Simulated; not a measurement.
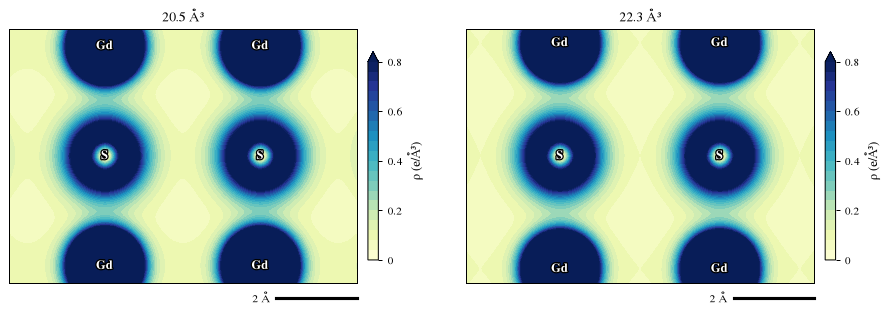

GdS. The valence electron density of cells scaled evenly to different volumes (given per atom above each panel), on the (101̄) plane of each (indices in the axes of the cell below), at one length scale and on one colour scale.

A structure from a database of computed crystals, not necessarily the ambient phase; spin-polarised.

Level of theory: Kohn-Sham DFT of a periodic cell, PBE, built-in PAW.

In a PAW calculation such maps are meaningful between the atoms, not at the nuclei.

The largest cell:

```
Gd S
1.0
     0.00000    2.81411    2.81411
     2.81411    0.00000    2.81411
     2.81411    2.81411    0.00000
Gd S
1 1
Direct
  0.00000 0.00000 0.00000
  0.50000 0.50000 0.50000
```

| volume (Å³/atom) | Gd–S contact in the plane (Å) | ρ at its midpoint (e/Å³) | pressure (GPa) | largest moment (μB) | 
| --- | --- | --- | --- | --- |
| 20.54 | 2.739 | 0.294 | 7.0 | 6.75 | 
| 20.97 | 2.758 | ? | ? | ? | 
| 22.29 | 2.814 | 0.256 | −0.8 | 6.75 | 

Q: What values belong in the row with question marks?

A: Over the known rows ln ρ falls by 1.85 per Å of Gd–S distance (the line through the two), which gives 0.284 e/Å³ at 2.758 Å; the calculation gives 0.283 e/Å³. For the pressure, a straight line in volume between the neighbouring rows gives 5.1 GPa; the calculation gives 4.7, lower because pressure rises ever faster on compression. For the largest moment, a straight line in volume between the neighbouring rows gives 6.75 μB; the calculation gives 6.75.

Cost: 3 timed runs behind this (PBE single point; inputs of 2 atoms) needed 1.8 s of wall time each, on 2 threads of Intel Xeon 6975P-C (Granite Rapids). Launch command: `dft run input.yaml --threads 2 --pin off --max-ram 5120MiB --backend cpu --events-out ev --progress --plain --runs-dir out`. The hosts were shared, and the program was a development build.
